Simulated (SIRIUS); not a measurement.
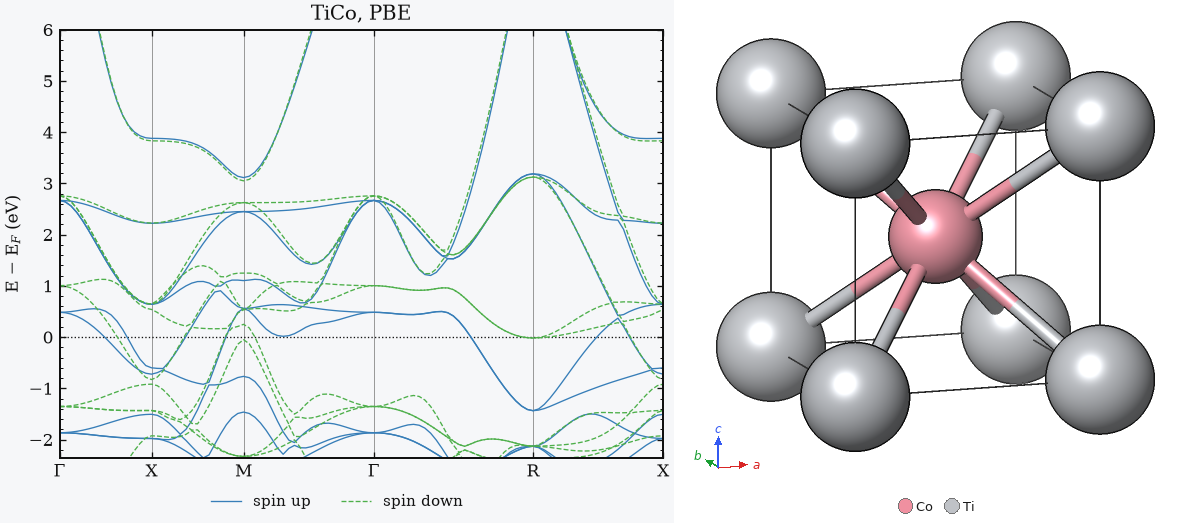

Band structure, beside the structure. Energies are counted from the Fermi level.

The material is CsCl-type TiCo, space group Pm-3m, 2 atoms in the cell; cubic a = 2.986 Å.

Method: PBE, all-electron FP-LAPW (Koelling-Harmon valence), collinear spin, ferromagnetic start, no spin-orbit coupling, 9×9×9 k mesh, Fermi-Dirac smearing of 0.05 eV (SIRIUS).

Is there a gap at the Fermi level?

A metal: bands cross the Fermi level along this path.

Which levels at Γ lie nearest to the Fermi level?

At Γ the nearest levels lie 1.35 eV below and 0.48 eV above the Fermi level.

On which lines of the path do bands cross the Fermi level?

Bands cross the Fermi level on every line of the path.

The run ends ferromagnetic, with 0.80 μB a cell. The magnetic state is the one that this start led to; another may lie lower. The cell comes from a database of computed structures, and whether it is the stable form of this composition wasn't checked.

The PBE band structure behind this (2 atoms in its input) took 95 s (wall time) on one thread of Arm Neoverse V2. The host was shared with other jobs, which can slow a run.
